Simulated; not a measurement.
# Band-structure calculation, with input and output: TiSe2

System: TiSe2 (P-3m1, 3 atoms in the cell).
Method: DFT r2SCAN+D3(BJ), scalar-relativistic, plane waves, PAW, no spin polarisation.

The structure derives from an entry of the Crystallography Open Database.

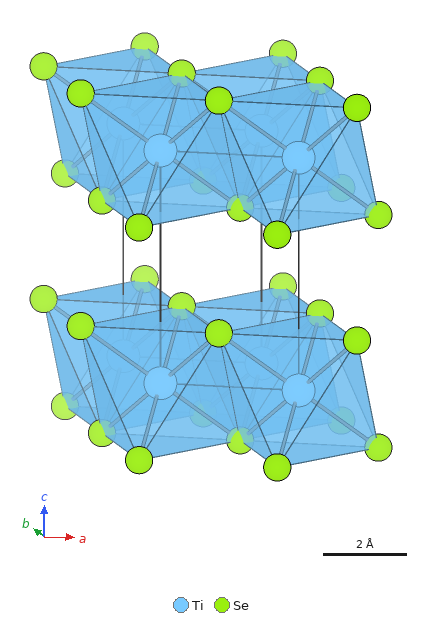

Figure 1. The input geometry (polyhedral view of the cell of the calculation, seen slightly off an axis; polyhedra are completed across the faces of the cell).

Summary:

- outcome: converged
- space group (tolerance 0.01 Å): P-3m1 (164)
- electrons treated: 44
- free energy: −13465.0834 eV
- Fermi energy: 10.603 eV
- gap on the k-point mesh: none (metallic)
- pressure: 3.12 GPa
- largest force (length of the vector): under 0.001 eV/Å
- hardware: 2 threads of Intel Xeon @ 2.70GHz, 189 GiB of memory available, shared host
- wall time: 30 s (CPU time 57 s)
- peak memory: 0.75 GiB

Notes:

Results are sensitive to the k-point mesh. Notes on the run: the dispersion correction has no parameters fitted for this combination and takes those fitted for r2SCAN with other terms.

Input file:
```yaml
crystal:
  lattice:
    - [3.4859505526, 0.0, 0.0]
    - [-1.7429752763, 3.0189217349, 0.0]
    - [0.0, 0.0, 5.7838413866]
  atoms:
    - { symbol: Ti, position: [0.0, 0.0, 0.0] }
    - { symbol: Se, position: [0.3333333333, 0.6666666667, 0.2636117322] }
    - { symbol: Se, position: [0.6666666667, 0.3333333333, 0.7363882678] }
basis:
  ecutwfc: 500
kpoints:
  mp_grid: { grid: [15, 15, 8] }
  band_path:
    path:
      - [[0.0, 0.0, 0.0], [0.5, 0.0, 0.0], [0.33333333, 0.33333333, 0.0], [0.0, 0.0, 0.0], [0.0, 0.0, 0.5], [0.5, 0.0, 0.5], [0.33333333, 0.33333333, 0.5], [0.0, 0.0, 0.5]]
      - [[0.5, 0.0, 0.5], [0.5, 0.0, 0.0]]
      - [[0.33333333, 0.33333333, 0.5], [0.33333333, 0.33333333, 0.0]]
    npoints: 12
hamiltonian:
  xc: r2scan
  dispersion: d3bj
scf:
  occupations: { method: fermi_dirac, width: 0.1 }
  n_extra_bands: 6
output:
  forces: true
  stress: true
  eigenvalues: true
```

Run as:
```bash
dft run input.yaml --threads 2 --pin off --max-ram 5120MiB --backend cpu --events-out ev --progress --plain --runs-dir out
```

Log:
```
Warning: the engine holds no damping parameters fitted to this dispersion correction and functional, so the run takes those fitted to r2scan beside the three-body term, which d3bj leaves out (hamiltonian.dispersion, under Limitations)
scf.n_extra_bands = 6 over 22 filled bands (N_el = 44.0): the run solves 28 bands
Engine: dft, x86_64-unknown-linux-gnu
Pseudopotentials: kind: paw
Pseudopotential: Ti, paw, valence charge 12, recommended cutoff 500 eV (meta_gga), Ti.paw
Pseudopotential: Se, paw, valence charge 16, recommended cutoff 500 eV (meta_gga), Se.paw
Functional definition: r2SCAN
  parameter k0 = 0.174
  parameter k1 = 0.065
  parameter a1 = 4.9479
  exchange = r2scan_x(k0 = k0, k1 = k1, a1 = a1)
  correlation = r2scan_c
Crystal: 3 atoms, lattice volume = 60.868 Å³
Basis set: ecut = 500 eV, 1533 PW (Γ), exchange–correlation on 108×108×180 points (64 copies of the dense FFT grid, shifted against one another)
Bands: 28, of which v1, the nominal top of the filled ones, is band 22 counted from 1 (21 counted from 0)
Symmetry: 12 space group operations
Space group: P-3m1 (ITA 164), of the structure as read, at distance tolerance 3.9e-5 Å
k-points: 192 of 1800
Non-local potential: Ti, projectors of the file, l = 0: 3, l = 1: 2, l = 2: 3, l = 3: 1
Non-local potential: Se, projectors of the file, l = 0: 2, l = 1: 2, l = 2: 3, l = 3: 1
PAW form: soft (Blöchl's): semilocal exchange-correlation on the pseudo side does not see the compensation charge
PAW frozen core: Ti, regenerated for the run's functional (the file was generated under x = pbe(κ = 0.804, μ = 0.2195149727645171), c = pbe(β = 0.06672455060314922))
PAW frozen core: Se, regenerated for the run's functional (the file was generated under x = pbe(κ = 0.804, μ = 0.2195149727645171), c = pbe(β = 0.06672455060314922))
PAW one-centre angular grid: Ti, 590 points (default); XC on 160 Gauss nodes
PAW one-centre angular grid: Se, 590 points (default); XC on 160 Gauss nodes
Initial density: superposition of atomic densities (neutral atoms: chi_scale 0, normalization atom), corrected by the library's trained network
Initial wavefunctions: pseudopotential atomic-orbital guess
Functional: x = r2scan, c = r2scan; τ floored in thin density (d = 2e-4 eV/Å³)
SCF iter   1: F=—  HF=-13465.131531 eV  |F-HF|=—  |Δ(HF+E_count)|=         —  Δρ=2.68e-2  dr2=8.92e-1  dr2_τ=3.62e-2  ethr=1.77e-3  ⟨swp⟩=5.1  Hψ=20620  notcnv=0
preconditioner: auto → Kerker (q_TF=auto, 2.585 Å⁻¹)  [metal: Δε(μ)=0.050 eV  Ē_g=8.947 eV  σ=0.100 eV  W_gap=0.12  n_scr=22 (ndim 8)  ℏωp=19.0 eV  f_vac=0.018  D(μ)=0.39/eV (n_scr^D=0)]
SCF iter   2: F=—  HF=-13465.082735 eV  |F-HF|=—  |Δ(HF+E_count)|=   4.88e-2  Δρ=9.81e-3  dr2=5.18e-2  dr2_τ=2.14e-2  ethr=1.77e-3  ⟨swp⟩=2.0  Hψ=8211  notcnv=0
preconditioner: auto → LDOS  [metal: Δε(μ)=0.009 eV  Ē_g=8.547 eV  σ=0.100 eV  W_gap=0.02  n_scr=22 (ndim 8)  ℏωp=19.0 eV  f_vac=0.020  D(μ)=0.75/eV (n_scr^D=2)  β→1.0]
SCF iter   3: F=—  HF=-13465.082906 eV  |F-HF|=—  |Δ(HF+E_count)|=   1.71e-4  Δρ=1.95e-3  dr2=2.64e-3  dr2_τ=2.14e-4  ethr=1.18e-4  ⟨swp⟩=2.0  Hψ=8639  notcnv=0
SCF iter   4: F=—  HF=-13465.083338 eV  |F-HF|=—  |Δ(HF+E_count)|=   4.32e-4  Δρ=7.95e-4  dr2=6.83e-4  dr2_τ=1.82e-5  ethr=5.99e-6  ⟨swp⟩=3.0  Hψ=10918  notcnv=0
SCF iter   5: F=—  HF=-13465.083355 eV  |F-HF|=—  |Δ(HF+E_count)|=   1.69e-5  Δρ=3.50e-4  dr2=6.21e-5  dr2_τ=4.12e-6  ethr=1.55e-6  ⟨swp⟩=2.0  Hψ=6484  notcnv=0
SCF iter   6: F=—  HF=-13465.083365 eV  |F-HF|=—  |Δ(HF+E_count)|=   1.03e-5  Δρ=8.91e-5  dr2=4.60e-6  dr2_τ=1.66e-7  ethr=1.41e-7  ⟨swp⟩=2.2  Hψ=7710  notcnv=0
SCF iter   7: F=-13465.083366 eV  HF=-13465.083366 eV  |F-HF|=1.80e-8  |Δ(HF+E_count)|=   9.89e-7  Δρ=1.11e-5  dr2=8.34e-8  dr2_τ=2.94e-9  ethr=2.27e-10  ⟨swp⟩=3.2  Hψ=21709  notcnv=0
SCF 1 converged in 7 iterations: F = -13465.083366 eV  dr2 = 8.34e-8
  greatest PAW one-centre occupation: 1.000 electrons in one spin orbital (limit 2), on the Ti atom at site 0 (counted from 0), in its partial waves of l = 1
NSCF: frozen V_eff on 111 k-points
SCF converged after 7 iterations
Free energy (F): -13465.083366 eV
Harris-Foulkes:  -13465.083366 eV  (|F-HF|=1.80e-8)
Internal energy: -13465.060083 eV  (E = F + TS)
E sigma→0 (E₀):  -13465.071725 eV
Entropy (-TS):   -0.023283 eV (-7.761 meV/atom)
Fermi energy:    10.602831 eV
--- Per-component energies (eV) ---
  E_band       = -919.372366
  E_kinetic    = 512.898188
  E_local      = -5498.477028  (includes V_loc(G=0)·N_el)
  E_nonlocal   = -1185.279708
  E_hartree    = 2671.690999
  E_xc         = -292.104958
  E_vxc        = -347.484871  (∫ρ·V_xc dr)
  E_paw        = -4905.313751  (= ΣΔE_a)
  E_vpaw       = 236.236646  (= ΣTr[D̂ρ^β])
  E_aug_tail   = -0.000328  (compensation charges beyond the density's cutoff)
  E_vtau       = 19.349176  (kinetic-family band-sum trace: ∫τ·v_τ [+ j·A + Jᵃ·Aᵃ] dr)
  E_ewald      = -4764.048092
  E_disp       = -0.642407  (pairwise vdW)
  E_core_change = -3.782998  (= ΣΔE_core)
  E_smearing   = -0.023283  (= −TS)
  E_closure    = -0.000000  (closes the sum)
  Σ components = -13465.083366   (vs F -13465.083366, Δ=0.00e0)
--- Forces (eV/Å), atoms counted from 1 ---
  atom   1  Ti     0.00000000     0.00000000     0.00000000
  atom   2  Se     0.00000000     0.00000000    -0.00000357
  atom   3  Se     0.00000000    -0.00000000     0.00000357
  max |Σ_I F_I| component: 0.00e0 eV/Å
--- Stress (GPa, compression-positive) ---
        3.123128      -0.000000      -0.000000
       -0.000000       3.123128      -0.000000
       -0.000000      -0.000000       3.117967
  P = ⅓ Tr σ = 3.1214 GPa (31.214 kbar)
--- Band table (eV; the first three rows and the last of 192) ---
  k-point 0: bands = ["-49.4504", "-37.6129", "-37.6129", "-37.6124", "-37.6124", "-37.6043", "-37.6043", "-37.6037", "-37.6037", "-37.6017", "-37.6010", "-24.6270", "-24.6056", "-24.6056", "-4.3327", "-2.5468", "4.6181", "7.9787", "7.9787", "10.9572", "11.0526", "11.0526", "11.1553", "11.1553", "11.3782", "14.0353", "14.0353", "16.8014"]
  k-point 1: bands = ["-49.4504", "-37.6131", "-37.6131", "-37.6123", "-37.6123", "-37.6043", "-37.6043", "-37.6037", "-37.6037", "-37.6016", "-37.6010", "-24.6270", "-24.6056", "-24.6056", "-4.2833", "-2.6393", "4.8058", "7.9906", "7.9906", "10.3498", "10.9972", "10.9972", "11.1552", "11.1552", "11.7038", "14.1073", "14.1073", "16.8708"]
  k-point 2: bands = ["-49.4504", "-37.6133", "-37.6133", "-37.6120", "-37.6120", "-37.6043", "-37.6043", "-37.6037", "-37.6037", "-37.6016", "-37.6011", "-24.6271", "-24.6056", "-24.6056", "-4.1393", "-2.8824", "5.3304", "8.0203", "8.0203", "9.3752", "10.8755", "10.8755", "11.1485", "11.1485", "11.9520", "14.2780", "14.2780", "17.0701"]
  k-point 191: bands = ["-49.4403", "-37.6132", "-37.6121", "-37.6121", "-37.6103", "-37.6038", "-37.6038", "-37.6037", "-37.6034", "-37.5998", "-37.5998", "-24.6808", "-24.6808", "-24.5974", "-2.2686", "-2.2686", "5.8113", "5.8113", "6.5133", "6.9721", "8.2866", "8.2866", "11.9421", "12.0150", "12.0150", "14.3217", "14.3217", "18.2383"]
```

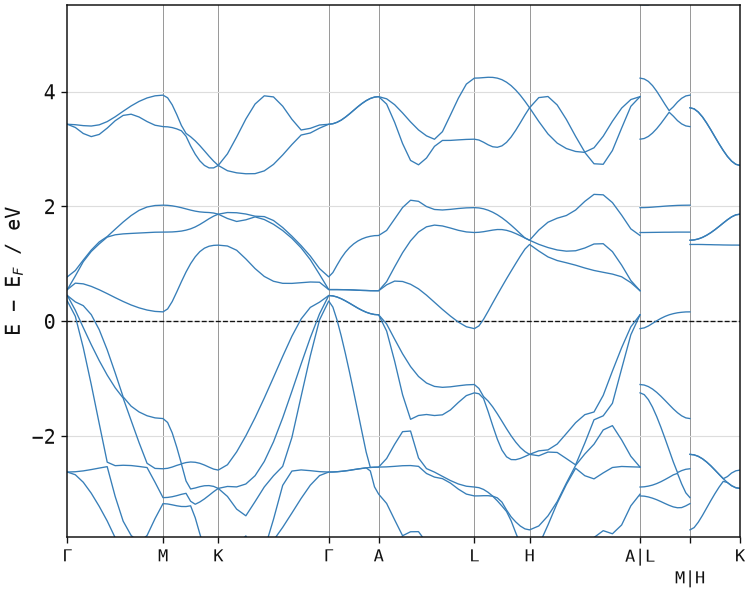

Figure 2. Band structure along Γ–M–K–Γ–A–L–H–A|L–M|H–K, with energies from the Fermi level. Bands cross the Fermi level: a metal at this level of theory.
